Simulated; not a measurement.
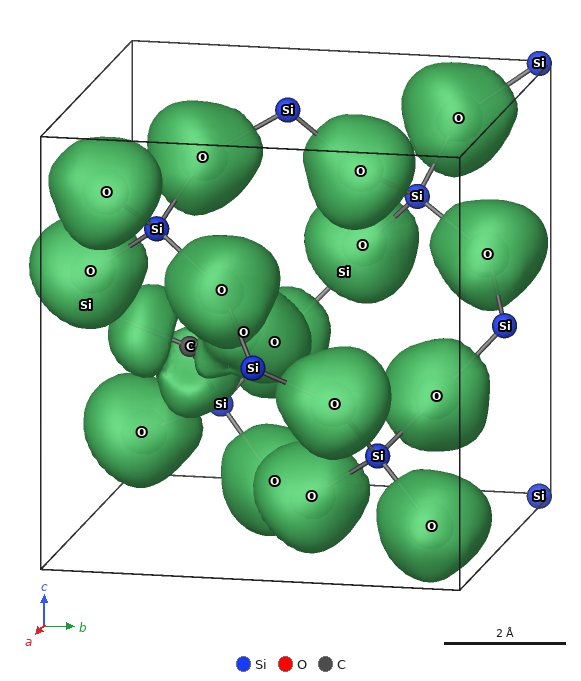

The picture shows: Si8CO16 (cell with a defect). Isosurface of the electron localisation function at 0.7 (green), seen slightly off an axis. Only the valence region is drawn (cores and ρ < 0.01 e/Å³ removed). Sticks mark near contacts.

These are results of DFT PBE, scalar-relativistic, plane waves, PAW, not measurements.

In a PAW calculation such maps are meaningful between the atoms, not at the nuclei.

```xyz
25
Lattice="-5.0263 -5.0263 0.0000 5.0263 -5.0263 0.0000 0.0000 0.0000 7.3717" Properties=species:S:1:pos:R:3 pbc="T T T"
Si    4.7963   -5.0284    7.3698
Si   -2.4765   -7.5669    3.6077
Si   -0.1492   -5.0115    7.2017
Si   -2.5966   -2.6224    3.7223
Si    0.1161   -2.5469    1.6700
Si    2.3549   -5.0857    5.4272
Si    0.0404   -7.4755    1.7730
Si   -2.7767   -5.0803    5.5263
O     0.4563   -3.6743    0.5421
O     2.9195   -6.3899    4.6300
O     0.2983   -8.7481    0.7978
O    -2.3161   -6.3713    4.6755
O     1.4688   -2.1108    2.4656
O     3.4598   -4.6331    6.5329
O     1.4329   -7.1346    2.5445
O    -1.5565   -4.6077    6.4958
O    -0.6542   -4.4625    3.3738
O     0.9567   -5.5248    6.1303
O    -1.0672   -7.8809    2.8801
O    -4.0648   -5.5502    6.4021
O    -0.5842   -1.2207    1.0289
O     2.0711   -3.8735    4.3941
O    -0.4424   -6.1994    0.8978
O    -3.2681   -3.8148    4.6149
C    -1.0224   -3.3590    2.9584
```

Question: Describe the localisation domains.

Answer: The ELF exceeds this value in one region on C in which the atom's valence shell and bonds are merged and 16 regions on O in which the atom's valence shell and bonds are merged, counted in one cell of 25 atoms. Regions shared between cells count once.

Values along the shortest contacts:
C–O (1.24 Å): the ELF peaks at about 0.85 between the atoms (inside overlapping PAW spheres, so only a guide): a short, strongly polar bond. Si–O (1.61 Å): the ELF peaks at about 0.85 between the atoms; a short, strongly polar bond.

Question: Metal or insulator at this level of theory?

Answer: It is gapped, with a Kohn–Sham gap of 1.9 eV on the k-point mesh (the band edges may lie off the mesh, which would make the gap smaller).

The PBE relaxation behind this (25 atoms in its input) needed 93 s of wall time on 4 threads of Intel Xeon 6975P-C (Granite Rapids), with a peak memory of 0.97 GiB. Launch command: `dft run input.yaml --threads 4 --pin off --max-ram 10240MiB --backend cpu --events-out ev --progress --plain --runs-dir out`. The host was shared, so the time is rough. The program was a development build.
